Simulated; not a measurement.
**Run report: WTe2, geometry relaxation (part 1 of 3)**

System: WTe2 (9 atoms in the cell).
Method: DFT PBE+D3(BJ), scalar-relativistic, plane waves, PAW.

The structure derives from a Materials Project entry. The run did not end well.

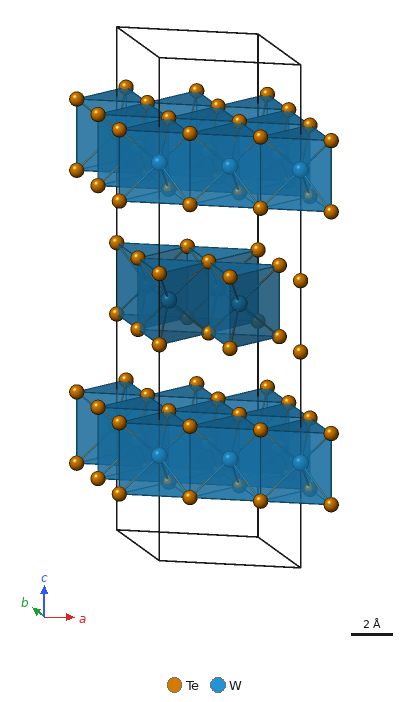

Fig. 1: The starting structure (polyhedral view of the 2 × 2 repeat of the cell, with the vacuum cut short, seen slightly off an axis; polyhedra are completed across the faces of the cell).

## What the run reported

```csv
quantity,value
outcome,stopped at the time limit
space group (tolerance 0.01 Å),P-6m2 (187)
final cell,"a = 3.505 Å, b = 3.505 Å, c = 26.022 Å, α = 90.00°, β = 90.00°, γ = 120.00°"
hardware,"2 threads of Intel Xeon @ 2.50GHz (Skylake/Cascade Lake), 32 GiB of memory available, shared host"
wall time,9.2 min (CPU time 18 min)
peak memory,0.95 GiB
```

## Diagnosis

The run was cut off by its time limit, so the output is incomplete.

## The input
```yaml
crystal:
  lattice:
    - [3.5618964625, 0.0, 0.0]
    - [-1.7809482313, 3.0846928222, 0.0]
    - [0.0, 0.0, 31.94851167]
  atoms:
    - { symbol: Te, position: [0.0, 0.0, 0.05624042] }
    - { symbol: Te, position: [0.33333333, 0.66666667, 0.71270195] }
    - { symbol: Te, position: [0.33333333, 0.66666667, 0.17489627] }
    - { symbol: Te, position: [0.33333333, 0.66666667, 0.82510373] }
    - { symbol: Te, position: [0.33333333, 0.66666667, 0.28729805] }
    - { symbol: Te, position: [0.0, 0.0, 0.94375958] }
    - { symbol: W, position: [0.0, 0.0, 0.76887451] }
    - { symbol: W, position: [0.0, 0.0, 0.23112549] }
    - { symbol: W, position: [0.33333333, 0.66666667, 0.0] }
basis:
  ecutwfc: 420
kpoints:
  mp_grid: { grid: [12, 12, 1] }
hamiltonian:
  xc: pbe
  dispersion: d3bj
scf:
  occupations: { method: gaussian, width: 0.02 }
output:
  forces: true
  stress: true
  eigenvalues: true
relax:
  adjacent_minimum: "off"
  f_tol: 0.005
  max_steps: 80
  cell: { stress_tol: 0.05 }
```

Command:
```bash
dft run input.yaml --threads 2 --pin off --max-ram 5120MiB --backend cpu --events-out ev --progress --plain --runs-dir out
```

## Log
```
Engine: dft, x86_64-unknown-linux-gnu
Pseudopotentials: kind: paw
Pseudopotential: Te, paw, valence charge 16, recommended cutoff 420 eV (normal), Te.paw
Pseudopotential: W, paw, valence charge 14, recommended cutoff 420 eV (normal), W.paw
Functional definition: PBE
  parameter kappa = 0.804
  parameter beta = 0.06672455060314922
  exchange = pbe_x(kappa = kappa, mu = beta*pi^2/3)
  correlation = pbe_c(beta = beta)
Crystal: 9 atoms, lattice volume = 351.030 Å³
Basis set: ecut = 420 eV, 6773 PW (Γ), exchange–correlation on 48×48×432 points (8 copies of the dense FFT grid, shifted against one another)
Bands: 83, of which v1, the nominal top of the filled ones, is band 69 counted from 1 (68 counted from 0)
Symmetry: 12 space group operations
Space group: P-6m2 (ITA 187), of the structure as read, at distance tolerance 7.1e-5 Å
k-points: 19 of 144 (time reversal used)
Non-local potential: Te, projectors of the file, l = 0: 2, l = 1: 2, l = 2: 2, l = 3: 2
Non-local potential: W, projectors of the file, l = 0: 3, l = 1: 2, l = 2: 2, l = 3: 1
PAW form: soft (Blöchl's): semilocal exchange-correlation on the pseudo side does not see the compensation charge
PAW one-centre angular grid: Te, 590 points (default); XC on 64 Gauss nodes
PAW one-centre angular grid: W, 590 points (default); XC on 64 Gauss nodes
Initial density: superposition of atomic densities (neutral atoms: chi_scale 0, normalization atom), corrected by the library's trained network
Initial wavefunctions: pseudopotential atomic-orbital guess
Functional: x = pbe(κ = 0.804, μ = 0.2195149727645171), c = pbe(β = 0.06672455060314922)
SCF iter   1: F=—  HF=-73038.877848 eV  |F-HF|=—  |Δ(HF+E_count)|=         —  Δρ=3.46e-3  dr2=6.11e-2  ethr=1.77e-3  ⟨swp⟩=8.1  Hψ=6537  notcnv=0  defer=2
preconditioner: auto → Resta (q_TF=auto, 2.335 Å⁻¹)  ε∞=4.9  [insulator: Δε(μ)=0.940 eV  Ē_g=7.401 eV  σ=0.020 eV  W_gap=1.00  n_scr=88 (ndim 8)  ℏωp=14.6 eV  f_vac=0.332  D(μ)=0.00/eV (n_scr^D=0)  ε∞_Penn≈4.9  vacuum switching on, ρ_ref=4.0e-3 e/Å³]
SCF iter   2: F=—  HF=-73038.884650 eV  |F-HF|=—  |Δ(HF+E_count)|=   6.80e-3  Δρ=1.95e-3  dr2=1.41e-2  ethr=4.43e-5  ⟨swp⟩=2.9  Hψ=2624  notcnv=0  defer=110
SCF iter   3: F=—  HF=-73038.888218 eV  |F-HF|=—  |Δ(HF+E_count)|=   3.57e-3  Δρ=1.13e-3  dr2=3.36e-3  ethr=1.02e-5  ⟨swp⟩=2.0  Hψ=1948  notcnv=0  defer=110
SCF iter   4: F=—  HF=-73038.890445 eV  |F-HF|=—  |Δ(HF+E_count)|=   2.23e-3  Δρ=2.70e-4  dr2=2.63e-4  ethr=2.44e-6  ⟨swp⟩=2.0  Hψ=1969  notcnv=0  defer=110
SCF iter   5: F=—  HF=-73038.890590 eV  |F-HF|=—  |Δ(HF+E_count)|=   1.45e-4  Δρ=8.78e-5  dr2=9.13e-5  ethr=1.91e-7  ⟨swp⟩=2.1  Hψ=1990  notcnv=0  defer=110
SCF iter   6: F=—  HF=-73038.890733 eV  |F-HF|=—  |Δ(HF+E_count)|=   1.43e-4  Δρ=3.44e-5  dr2=1.03e-5  ethr=6.61e-8  ⟨swp⟩=2.6  Hψ=1898  notcnv=0  defer=110
SCF iter   7: F=—  HF=-73038.890737 eV  |F-HF|=—  |Δ(HF+E_count)|=   3.51e-6  Δρ=9.65e-6  dr2=6.20e-7  ethr=7.49e-9  ⟨swp⟩=2.1  Hψ=1962  notcnv=0  defer=110
iter 8 did not close the SCF: its close was put off until two iterations running show no level that it waits for move by more than its bar (scf_convergence_deferred on its scf_iter line)
SCF iter   8: F=-73038.890737 eV  HF=-73038.890737 eV  |F-HF|=3.48e-9  |Δ(HF+E_count)|=   3.19e-7  Δρ=3.23e-6  dr2=6.43e-8  ethr=7.25e-11  ⟨swp⟩=13.8  Hψ=7172  notcnv=0
iter 9 did not close the SCF: its close was put off until two iterations running show no level that it waits for move by more than its bar (scf_convergence_deferred on its scf_iter line)
SCF iter   9: F=-73038.890737 eV  HF=-73038.890737 eV  |F-HF|=6.21e-8  |Δ(HF+E_count)|=   3.63e-8  Δρ=2.40e-6  dr2=7.10e-8  ethr=4.66e-11  ⟨swp⟩=3.9  Hψ=5432  notcnv=0
SCF iter  10: F=-73038.890737 eV  HF=-73038.890737 eV  |F-HF|=1.06e-9  |Δ(HF+E_count)|=   9.23e-9  Δρ=6.06e-7  dr2=3.15e-9  ethr=4.66e-11  ⟨swp⟩=3.5  Hψ=4931  notcnv=0
SCF 1 converged in 10 iterations: F = -73038.890737 eV  dr2 = 3.15e-9
  greatest PAW one-centre occupation: 0.999 electrons in one spin orbital (limit 2), on the W atom at site 8 (counted from 0), in its partial waves of l = 0
relax step   1: F+E_penalty+E_count = -73038.89073729 eV  Δ(F+E_penalty+E_count) = +0.000e0 eV  max|allowed force component| = 2.353e-1 eV/Å  Δτ_max = 0.0000 Å  P = -1.069 GPa  Ω = 351.030 Å³  (10 SCF iters, dr2 threshold 1.00e-7 eV, accepted)
Crystal: 9 atoms, lattice volume = 320.135 Å³
Basis set: ecut = 420 eV, 6261 PW (Γ), exchange–correlation on 48×48×432 points (8 copies of the dense FFT grid, shifted against one another)
Initial density: handed on by an earlier stage of this run
Initial wavefunctions: those handed on with the density
iter 1 solved again at ethr=1.93e-4 eV; its pass at ethr=3.10e-3 eV (dr2=2.67e-1 eV) is discarded
SCF iter   1: F=—  HF=-73038.971089 eV  |F-HF|=—  |Δ(HF+E_count)|=         —  Δρ=6.58e-3  dr2=2.72e-1  ethr=1.93e-4  ⟨swp⟩=2.7  Hψ=8156  notcnv=0
preconditioner: auto → Resta (q_TF=auto, 2.371 Å⁻¹)  ε∞=5.1  [insulator: Δε(μ)=0.881 eV  Ē_g=7.562 eV  σ=0.020 eV  W_gap=1.00  n_scr=88 (ndim 8)  ℏωp=15.3 eV  f_vac=0.315  D(μ)=0.00/eV (n_scr^D=0)  ε∞_Penn≈5.1  vacuum switching on, ρ_ref=4.1e-3 e/Å³]
SCF iter   2: F=—  HF=-73038.936558 eV  |F-HF|=—  |Δ(HF+E_count)|=   3.45e-2  Δρ=3.90e-3  dr2=4.87e-2  ethr=1.93e-4  ⟨swp⟩=3.2  Hψ=2389  notcnv=0  defer=5
SCF iter   3: F=—  HF=-73038.930991 eV  |F-HF|=—  |Δ(HF+E_count)|=   5.57e-3  Δρ=1.89e-3  dr2=2.01e-2  ethr=3.53e-5  ⟨swp⟩=3.2  Hψ=2401  notcnv=0  defer=5
SCF iter   4: F=—  HF=-73038.929326 eV  |F-HF|=—  |Δ(HF+E_count)|=   1.66e-3  Δρ=4.15e-4  dr2=1.35e-3  ethr=1.46e-5  ⟨swp⟩=2.6  Hψ=2207  notcnv=0  defer=5
SCF iter   5: F=—  HF=-73038.929391 eV  |F-HF|=—  |Δ(HF+E_count)|=   6.48e-5  Δρ=2.32e-4  dr2=1.26e-3  ethr=9.75e-7  ⟨swp⟩=2.0  Hψ=2152  notcnv=0  defer=5
SCF iter   6: F=—  HF=-73038.929311 eV  |F-HF|=—  |Δ(HF+E_count)|=   8.01e-5  Δρ=9.15e-5  dr2=5.72e-5  ethr=9.11e-7  ⟨swp⟩=1.9  Hψ=1773  notcnv=0  defer=5
SCF iter   7: F=—  HF=-73038.929519 eV  |F-HF|=—  |Δ(HF+E_count)|=   2.08e-4  Δρ=2.83e-5  dr2=7.06e-6  ethr=4.14e-8  ⟨swp⟩=2.1  Hψ=2041  notcnv=0  defer=5
SCF iter   8: F=—  HF=-73038.929521 eV  |F-HF|=—  |Δ(HF+E_count)|=   1.25e-6  Δρ=2.65e-5  dr2=1.10e-5  ethr=5.12e-9  ⟨swp⟩=2.1  Hψ=2044  notcnv=0  defer=5
iter 9 did not close the SCF: its close was put off until two iterations running show no level that it waits for move by more than its bar (scf_convergence_deferred on its scf_iter line)
SCF iter   9: F=-73038.929520 eV  HF=-73038.929520 eV  |F-HF|=2.72e-9  |Δ(HF+E_count)|=   1.11e-6  Δρ=5.84e-6  dr2=1.67e-7  ethr=6.52e-10  ⟨swp⟩=7.2  Hψ=7009  notcnv=0
iter 10 did not close the SCF: its close was put off until two iterations running show no level that it waits for move by more than its bar (scf_convergence_deferred on its scf_iter line)
SCF iter  10: F=-73038.929520 eV  HF=-73038.929520 eV  |F-HF|=6.11e-9  |Δ(HF+E_count)|=   3.75e-8  Δρ=1.31e-6  dr2=1.55e-8  ethr=1.21e-10  ⟨swp⟩=2.6  Hψ=4554  notcnv=0
SCF iter  11: F=-73038.929520 eV  HF=-73038.929520 eV  |F-HF|=2.33e-10  |Δ(HF+E_count)|=   1.57e-9  Δρ=3.82e-7  dr2=8.89e-10  ethr=1.12e-11  ⟨swp⟩=1.8  Hψ=4352  notcnv=0
the search or the solves at the SCF's close seem to have found levels that the self-consistency loop had missed (the run counts 1). By its estimate they hold under 1e-12 electrons; where the run keeps them, the occupations were computed again with them
SCF 2 converged in 11 iterations: F = -73038.929520 eV  dr2 = 8.89e-10
relax step   2: F+E_penalty+E_count = -73038.92951959 eV  Δ(F+E_penalty+E_count) = -3.878e-2 eV  max|allowed force component| = 4.635e-1 eV/Å  Δτ_max = 0.1948 Å  P = -0.118 GPa  Ω = 320.135 Å³  energy of the carried Pulay correction = +4.509e-3 eV  (11 SCF iters, dr2 threshold 9.00e-7 eV, accepted)
[... from here on the SCF iterations and repeated set-up lines of each step are left out, up to the last step ...]
SCF 3 converged in 11 iterations: F = -73039.087909 eV  dr2 = 1.98e-9
relax step   3: F+E_penalty+E_count = -73039.08790932 eV  Δ(F+E_penalty+E_count) = -1.584e-1 eV  max|allowed force component| = 1.112e-1 eV/Å  Δτ_max = 0.1947 Å  P = -0.111 GPa  Ω = 326.067 Å³  energy of the carried Pulay correction = +3.611e-3 eV  (11 SCF iters, dr2 threshold 9.00e-7 eV, accepted)
SCF 4 converged in 6 iterations: F = -73039.089348 eV  dr2 = 1.60e-7
relax step   4: F+E_penalty+E_count = -73039.08934849 eV  Δ(F+E_penalty+E_count) = -1.439e-3 eV  max|allowed force component| = 4.325e-2 eV/Å  Δτ_max = 0.0138 Å  P = +0.108 GPa  Ω = 325.978 Å³  energy of the carried Pulay correction = +3.625e-3 eV  (6 SCF iters, dr2 threshold 7.72e-7 eV, accepted)
SCF 5 converged in 7 iterations: F = -73039.089688 eV  dr2 = 5.25e-8
relax step   5: F+E_penalty+E_count = -73039.08968849 eV  Δ(F+E_penalty+E_count) = -3.400e-4 eV  max|allowed force component| = 2.322e-3 eV/Å  Δτ_max = 0.0125 Å  P = -0.001 GPa  Ω = 325.889 Å³  energy of the carried Pulay correction = +3.638e-3 eV  (7 SCF iters, dr2 threshold 1.17e-7 eV, accepted)
SCF 6 converged in 10 iterations: F = -73039.089777 eV  dr2 = 3.40e-11
relax step   6: F+E_penalty+E_count = -73039.08977720 eV  Δ(F+E_penalty+E_count) = -8.870e-5 eV  max|allowed force component| = 5.739e-3 eV/Å  Δτ_max = 0.0104 Å  P = -0.019 GPa  Ω = 325.648 Å³  energy of the carried Pulay correction = +3.674e-3 eV  (10 SCF iters, accepted)
SCF 7 converged in 12 iterations: F = -73039.090478 eV  dr2 = 3.74e-11
relax step   7: F+E_penalty+E_count = -73039.09047835 eV  Δ(F+E_penalty+E_count) = -7.011e-4 eV  max|allowed force component| = 2.879e-2 eV/Å  Δτ_max = 0.0777 Å  P = -0.088 GPa  Ω = 323.141 Å³  energy of the carried Pulay correction = +4.052e-3 eV  (12 SCF iters, dr2 threshold 2.06e-9 eV, accepted)
SCF 8 converged in 12 iterations: F = -73039.092440 eV  dr2 = 5.66e-11
relax step   8: F+E_penalty+E_count = -73039.09243963 eV  Δ(F+E_penalty+E_count) = -1.961e-3 eV  max|allowed force component| = 5.055e-2 eV/Å  Δτ_max = 0.1963 Å  P = -0.116 GPa  Ω = 316.733 Å³  energy of the carried Pulay correction = +5.031e-3 eV  (12 SCF iters, dr2 threshold 5.18e-8 eV, accepted)
SCF 9 converged in 10 iterations: F = -73039.094730 eV  dr2 = 1.48e-8
relax step   9: F+E_penalty+E_count = -73039.09473047 eV  Δ(F+E_penalty+E_count) = -2.291e-3 eV  max|allowed force component| = 6.295e-2 eV/Å  Δτ_max = 0.1932 Å  P = -0.060 GPa  Ω = 310.085 Å³  energy of the carried Pulay correction = +6.067e-3 eV  (10 SCF iters, dr2 threshold 1.60e-7 eV, accepted)
SCF 10 converged in 10 iterations: F = -73039.097098 eV  dr2 = 2.17e-8
relax step  10: F+E_penalty+E_count = -73039.09709794 eV  Δ(F+E_penalty+E_count) = -2.367e-3 eV  max|allowed force component| = 7.876e-2 eV/Å  Δτ_max = 0.1939 Å  P = +0.044 GPa  Ω = 303.635 Å³  energy of the carried Pulay correction = +7.092e-3 eV  (10 SCF iters, dr2 threshold 2.48e-7 eV, accepted)
SCF 11 converged in 9 iterations: F = -73039.100270 eV  dr2 = 2.17e-7
relax step  11: F+E_penalty+E_count = -73039.10026972 eV  Δ(F+E_penalty+E_count) = -3.172e-3 eV  max|allowed force component| = 4.846e-2 eV/Å  Δτ_max = 0.1972 Å  P = +0.146 GPa  Ω = 297.045 Å³  energy of the carried Pulay correction = +8.161e-3 eV  (9 SCF iters, dr2 threshold 3.88e-7 eV, accepted)
SCF 12 converged in 12 iterations: F = -73039.103013 eV  dr2 = 4.29e-11
relax step  12: F+E_penalty+E_count = -73039.10301298 eV  Δ(F+E_penalty+E_count) = -2.743e-3 eV  max|allowed force component| = 7.429e-2 eV/Å  Δτ_max = 0.1991 Å  P = +0.211 GPa  Ω = 290.945 Å³  energy of the carried Pulay correction = +9.169e-3 eV  (12 SCF iters, dr2 threshold 1.47e-7 eV, accepted)
SCF 13 converged in 9 iterations: F = -73039.103962 eV  dr2 = 1.08e-7
relax step  13: F+E_penalty+E_count = -73039.10396153 eV  Δ(F+E_penalty+E_count) = -9.485e-4 eV  max|allowed force component| = 1.302e-1 eV/Å  Δτ_max = 0.1909 Å  P = -0.132 GPa  Ω = 284.462 Å³  energy of the carried Pulay correction = +1.026e-2 eV  (9 SCF iters, dr2 threshold 3.57e-7 eV, rejected (line search))
SCF 14 converged in 12 iterations: F = -73039.104429 eV  dr2 = 5.41e-11
relax step  14: F+E_penalty+E_count = -73039.10442934 eV  Δ(F+E_penalty+E_count) = -1.416e-3 eV  max|allowed force component| = 2.034e-2 eV/Å  Δτ_max = 0.0943 Å  P = -0.158 GPa  Ω = 290.128 Å³  energy of the carried Pulay correction = +9.306e-3 eV  (12 SCF iters, accepted)
SCF 15 converged in 9 iterations: F = -73039.107282 eV  dr2 = 6.63e-8
relax step  15: F+E_penalty+E_count = -73039.10728163 eV  Δ(F+E_penalty+E_count) = -2.852e-3 eV  max|allowed force component| = 2.081e-2 eV/Å  Δτ_max = 0.0958 Å  P = +0.007 GPa  Ω = 285.574 Å³  energy of the carried Pulay correction = +1.007e-2 eV  (9 SCF iters, dr2 threshold 1.40e-7 eV, accepted)
SCF 16 converged in 9 iterations: F = -73039.110491 eV  dr2 = 1.02e-8
relax step  16: F+E_penalty+E_count = -73039.11049110 eV  Δ(F+E_penalty+E_count) = -3.209e-3 eV  max|allowed force component| = 3.327e-2 eV/Å  Δτ_max = 0.1462 Å  P = +0.113 GPa  Ω = 281.802 Å³  energy of the carried Pulay correction = +1.072e-2 eV  (9 SCF iters, dr2 threshold 2.71e-8 eV, accepted)
```
